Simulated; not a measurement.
## HfO$_{2}$: a changed input and its effect

System: HfO$_{2}$ (6 atoms in the cell).
Method of the first run: DFT PBE, scalar-relativistic, plane waves, PAW, PAW set soft_1, no spin polarisation.

The structure derives from an entry of the Crystallography Open Database. Text and figures count atoms from 1; the logs count them from 0 in places.

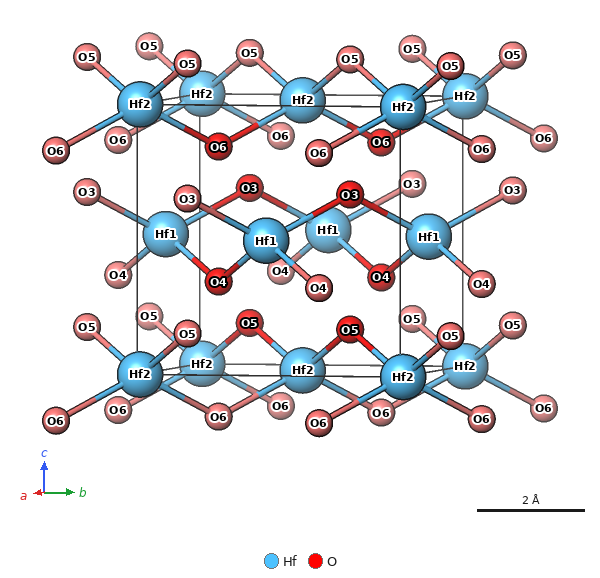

Figure 1. The input geometry (ball-and-stick view of the cell 2 times as large as that of the calculation, set on its symmetry axes, seen at an oblique angle; neighbours outside the cell are drawn fainter; atoms are numbered from 1 in the order of the input). An atom can appear more than once, as a periodic image. Near neighbours in the periodic cell (some may lie outside the picture): Hf has 4 O at 1.95 to 2.02 Å; O has 2 Hf at 1.95 to 2.02 Å.

## Input, the first run
```yaml
crystal:
  lattice:
    - [0.0, -2.5489194559, -2.5489194559]
    - [0.0, 2.5489194559, -2.5489194559]
    - [5.0978389119, 0.0, 0.0]
  atoms:
    - { symbol: Hf, position: [0.5102788654, 0.4897211346, 0.5] }
    - { symbol: Hf, position: [-0.0102788654, 0.0102788654, 0.0] }
    - { symbol: O, position: [7.49786e-05, 0.5000749786, 0.6634927549] }
    - { symbol: O, position: [0.4999250214, -7.49786e-05, 0.3365072451] }
    - { symbol: O, position: [7.49786e-05, 0.5000749786, 0.1634927549] }
    - { symbol: O, position: [0.4999250214, -7.49786e-05, 0.8365072451] }
basis:
  ecutwfc: 520.0
kpoints:
  mp_grid: { grid: [6, 6, 6] }
hamiltonian:
  xc: pbe
  pseudopotentials: { kind: paw, paw: { folder: soft_1 } }
scf:
  occupations: { method: gaussian, width: 0.05 }
output:
  forces: true
  stress: true
  eigenvalues: true
```

Launched with:
```bash
dft run input.yaml --threads 2 --pin off --max-ram 4096MiB --backend cpu --events-out ev --progress --plain --runs-dir out
```

Hardware: 2 threads of Arm Neoverse N1, 98 GiB of memory available, shared host.

## Output, shortened to warnings, some set-up lines, iterations and results (the first run)
```
Basis set: ecut = 520 eV, 1787 PW (Γ), exchange–correlation on 54×54×80 points (8 copies of the dense FFT grid, shifted against one another)
Symmetry: 4 space group operations
k-points: 68 of 216
Initial density: superposition of atomic densities (chi_scale 0.1, normalization cell, long waves kept (reshape's long-wave potential 0.00 eV rms))
[...]
SCF iter   1: F=—  HF=-33725.509902 eV  |F-HF|=—  |Δ(HF+E_count)|=         —  Δρ=9.03e-2  dr2=4.36e0  ethr=3.10e-3  ⟨swp⟩=5.7  Hψ=9925  notcnv=0
SCF iter   2: F=—  HF=-33724.492432 eV  |F-HF|=—  |Δ(HF+E_count)|=    1.02e0  Δρ=4.57e-2  dr2=1.21e0  ethr=3.10e-3  ⟨swp⟩=2.1  Hψ=6463  notcnv=0  defer=182
SCF iter   3: F=—  HF=-33724.249824 eV  |F-HF|=—  |Δ(HF+E_count)|=   2.43e-1  Δρ=2.15e-2  dr2=2.69e-1  ethr=1.59e-3  ⟨swp⟩=2.0  Hψ=5346  notcnv=0  defer=182
SCF iter   4: F=—  HF=-33724.080526 eV  |F-HF|=—  |Δ(HF+E_count)|=   1.69e-1  Δρ=7.90e-3  dr2=2.93e-2  ethr=3.54e-4  ⟨swp⟩=3.0  Hψ=6111  notcnv=0  defer=182
SCF iter   5: F=—  HF=-33724.101669 eV  |F-HF|=—  |Δ(HF+E_count)|=   2.11e-2  Δρ=2.96e-3  dr2=4.81e-3  ethr=3.86e-5  ⟨swp⟩=2.0  Hψ=6002  notcnv=0  defer=114
SCF iter   6: F=—  HF=-33724.102003 eV  |F-HF|=—  |Δ(HF+E_count)|=   3.34e-4  Δρ=8.43e-4  dr2=3.82e-4  ethr=6.33e-6  ⟨swp⟩=2.0  Hψ=5036  notcnv=0  defer=114
SCF iter   7: F=—  HF=-33724.102505 eV  |F-HF|=—  |Δ(HF+E_count)|=   5.02e-4  Δρ=4.65e-4  dr2=1.31e-4  ethr=5.02e-7  ⟨swp⟩=2.0  Hψ=5399  notcnv=0  defer=114
SCF iter   8: F=—  HF=-33724.102680 eV  |F-HF|=—  |Δ(HF+E_count)|=   1.75e-4  Δρ=8.65e-5  dr2=2.95e-6  ethr=1.72e-7  ⟨swp⟩=2.0  Hψ=4919  notcnv=0  defer=114
SCF iter   9: F=—  HF=-33724.102659 eV  |F-HF|=—  |Δ(HF+E_count)|=   2.08e-5  Δρ=1.80e-5  dr2=1.31e-7  ethr=3.88e-9  ⟨swp⟩=2.0  Hψ=5594  notcnv=0  defer=114
SCF iter  10: F=-33724.102660 eV  HF=-33724.102660 eV  |F-HF|=3.15e-9  |Δ(HF+E_count)|=   2.40e-7  Δρ=3.04e-6  dr2=3.34e-9  ethr=1.32e-10  ⟨swp⟩=10.4  Hψ=14574  notcnv=0
SCF 1 converged in 10 iterations: F = -33724.102660 eV  dr2 = 3.34e-9
SCF converged after 10 iterations
Free energy (F): -33724.102660 eV
Harris-Foulkes:  -33724.102660 eV  (|F-HF|=3.15e-9)
Internal energy: -33724.102660 eV  (E = F + TS)
E sigma→0 (E₀):  -33724.102660 eV
Fermi energy:    16.174159 eV
--- Per-component energies (eV) ---
  E_band       = -9.632934
  E_kinetic    = 1495.944247
  E_local      = -14253.115896  (includes V_loc(G=0)·N_el)
  E_nonlocal   = 340.680675
  E_hartree    = 6796.450358
  E_xc         = -821.855649
  E_vxc        = -878.390087  (∫ρ·V_xc dr)
  E_paw        = -16055.077499  (= ΣΔE_a)
  E_vpaw       = -307.659904  (= ΣTr[D̂ρ^β])
  E_aug_tail   = 0.000982  (compensation charges beyond the density's cutoff)
  E_ewald      = -11227.129877
  E_smearing   = -0.000000  (= −TS)
  E_closure    = -0.000000  (closes the sum)
  Σ components = -33724.102660   (vs F -33724.102660, Δ=0.00e0)
--- Forces (eV/Å), atoms counted from 1 ---
  atom   1  Hf     0.00000000     0.94864447     0.00000000
  atom   2  Hf     0.00000000    -0.94864447     0.00000000
  atom   3  O      1.49813030    -0.52572443    -0.36190627
  atom   4  O     -1.49813030    -0.52572443     0.36190627
  atom   5  O      1.49813030     0.52572443    -0.36190627
  atom   6  O     -1.49813030     0.52572443     0.36190627
  max |Σ_I F_I| component: 0.00e0 eV/Å
--- Stress (GPa, compression-positive) ---
       25.014672       0.000000      -5.070477
        0.000000      15.076072       0.000000
       -5.070477       0.000000      15.210811
  P = ⅓ Tr σ = 18.4339 GPa (184.339 kbar)
```

The input of the second run differs as follows (lines with − go, lines with + come):
```diff
-    - { symbol: O, position: [7.49786e-05, 0.5000749786, 0.6634927549] }
-    - { symbol: O, position: [0.4999250214, -7.49786e-05, 0.3365072451] }
-    - { symbol: O, position: [7.49786e-05, 0.5000749786, 0.1634927549] }
-    - { symbol: O, position: [0.4999250214, -7.49786e-05, 0.8365072451] }
+    - { symbol: O, position: [7.49786e-05, 0.5000749786, 0.715397102] }
+    - { symbol: O, position: [0.4999250214, -7.49786e-05, 0.284602898] }
+    - { symbol: O, position: [7.49786e-05, 0.5000749786, 0.215397102] }
+    - { symbol: O, position: [0.4999250214, -7.49786e-05, 0.784602898] }
```

How does the second run compare with the first run?

With the same functional and potentials, the second run lies 88.8 meV per atom lower. The pressure goes from 18.43 to 2.95 GPa. The largest force goes from 1.628 to 0.417 eV/Å. The number of SCF iterations is the same.

## Output, shortened to warnings, some set-up lines, iterations and results (the second run)
```
Basis set: ecut = 520 eV, 1787 PW (Γ), exchange–correlation on 54×54×80 points (8 copies of the dense FFT grid, shifted against one another)
Symmetry: 4 space group operations
k-points: 68 of 216
Initial density: superposition of atomic densities (chi_scale 0.1, normalization cell, long waves kept (reshape's long-wave potential 0.00 eV rms))
[...]
SCF iter   1: F=—  HF=-33725.698409 eV  |F-HF|=—  |Δ(HF+E_count)|=         —  Δρ=8.65e-2  dr2=3.70e0  ethr=3.10e-3  ⟨swp⟩=5.6  Hψ=9645  notcnv=0
SCF iter   2: F=—  HF=-33724.909275 eV  |F-HF|=—  |Δ(HF+E_count)|=   7.89e-1  Δρ=4.29e-2  dr2=1.02e0  ethr=3.10e-3  ⟨swp⟩=2.0  Hψ=6368  notcnv=0  defer=260
SCF iter   3: F=—  HF=-33724.729752 eV  |F-HF|=—  |Δ(HF+E_count)|=   1.80e-1  Δρ=2.14e-2  dr2=2.59e-1  ethr=1.35e-3  ⟨swp⟩=2.0  Hψ=5177  notcnv=0  defer=260
SCF iter   4: F=—  HF=-33724.614676 eV  |F-HF|=—  |Δ(HF+E_count)|=   1.15e-1  Δρ=7.92e-3  dr2=3.16e-2  ethr=3.41e-4  ⟨swp⟩=2.6  Hψ=5804  notcnv=0  defer=260
SCF iter   5: F=—  HF=-33724.635661 eV  |F-HF|=—  |Δ(HF+E_count)|=   2.10e-2  Δρ=3.83e-3  dr2=8.79e-3  ethr=4.16e-5  ⟨swp⟩=2.0  Hψ=4984  notcnv=0  defer=260
SCF iter   6: F=—  HF=-33724.634054 eV  |F-HF|=—  |Δ(HF+E_count)|=   1.61e-3  Δρ=8.83e-4  dr2=4.75e-4  ethr=1.16e-5  ⟨swp⟩=2.0  Hψ=5452  notcnv=0  defer=124
SCF iter   7: F=—  HF=-33724.635302 eV  |F-HF|=—  |Δ(HF+E_count)|=   1.25e-3  Δρ=5.63e-4  dr2=1.61e-4  ethr=6.26e-7  ⟨swp⟩=2.0  Hψ=5459  notcnv=0  defer=124
SCF iter   8: F=—  HF=-33724.635454 eV  |F-HF|=—  |Δ(HF+E_count)|=   1.51e-4  Δρ=8.04e-5  dr2=2.64e-6  ethr=2.11e-7  ⟨swp⟩=2.0  Hψ=5444  notcnv=0  defer=124
SCF iter   9: F=—  HF=-33724.635443 eV  |F-HF|=—  |Δ(HF+E_count)|=   1.10e-5  Δρ=1.17e-5  dr2=4.96e-8  ethr=1.32e-10  ⟨swp⟩=9.8  Hψ=16508  notcnv=0
SCF iter  10: F=-33724.635443 eV  HF=-33724.635443 eV  |F-HF|=4.29e-9  |Δ(HF+E_count)|=   2.57e-7  Δρ=2.18e-6  dr2=1.73e-9  ethr=6.53e-11  ⟨swp⟩=3.7  Hψ=11901  notcnv=0
SCF 1 converged in 10 iterations: F = -33724.635443 eV  dr2 = 1.73e-9
SCF converged after 10 iterations
Free energy (F): -33724.635443 eV
Harris-Foulkes:  -33724.635443 eV  (|F-HF|=4.29e-9)
Internal energy: -33724.635443 eV  (E = F + TS)
E sigma→0 (E₀):  -33724.635443 eV
Fermi energy:    16.177990 eV
--- Per-component energies (eV) ---
  E_band       = -12.146136
  E_kinetic    = 1484.952555
  E_local      = -14087.322867  (includes V_loc(G=0)·N_el)
  E_nonlocal   = 338.583912
  E_hartree    = 6713.179050
  E_xc         = -819.449745
  E_vxc        = -875.312055  (∫ρ·V_xc dr)
  E_paw        = -16050.877034  (= ΣΔE_a)
  E_vpaw       = -299.407301  (= ΣTr[D̂ρ^β])
  E_aug_tail   = 0.000909  (compensation charges beyond the density's cutoff)
  E_ewald      = -11303.702222
  E_smearing   = -0.000000  (= −TS)
  E_closure    = 0.000000  (closes the sum)
  Σ components = -33724.635443   (vs F -33724.635443, Δ=0.00e0)
--- Forces (eV/Å), atoms counted from 1 ---
  atom   1  Hf     0.00000000     0.41689763     0.00000000
  atom   2  Hf     0.00000000    -0.41689763     0.00000000
  atom   3  O     -0.18027896    -0.20793226    -0.06278744
  atom   4  O      0.18027896    -0.20793226     0.06278744
  atom   5  O     -0.18027896     0.20793226    -0.06278744
  atom   6  O      0.18027896     0.20793226     0.06278744
  max |Σ_I F_I| component: 2.78e-17 eV/Å
--- Stress (GPa, compression-positive) ---
        6.427395       0.000000      -2.149938
        0.000000       1.272491       0.000000
       -2.149938       0.000000       1.157352
  P = ⅓ Tr σ = 2.9524 GPa (29.524 kbar)
```

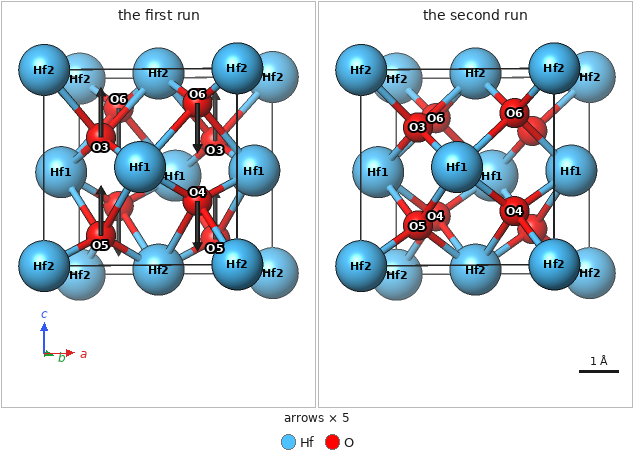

Figure 2. The two input geometries at one scale (ball-and-stick view of the cell 2 times as large as that of the calculation, set on its symmetry axes, seen at an oblique angle). The black arrows on the first give the shifts of the atoms relative to the cell, magnified 5 times. The largest moves, 0.26 Å, are those of O3, O4, O5 and O6. Hf stays in place. The cell stays as it was. Among the contacts that change: Hf1–O5 2.462 → 2.286 Å, Hf1–O3 1.953 → 2.080 Å.

## The two runs side by side

| quantity | the first run | the second run |
| --- | --- | --- |
| outcome | converged | converged |
| free energy per atom (eV) | −5620.6838 | −5620.7726 |
| gap on the mesh (eV) | 4.38 | 4.37 |
| pressure (GPa) | 18.43 | 2.95 |
| largest force (eV/Å) | 1.628 | 0.417 |
| SCF iterations | 10 | 10 |
| irreducible k-points | 68 | 68 |
| plane waves at Γ | 1787 | 1787 |
| wall time (shared host) | 19 s | 20 s |

For both runs: Spin–orbit coupling is left out, which matters for Hf. For the first run: The cell is under a pressure of 18.4 GPa at this level, so it is not at its volume of zero pressure.
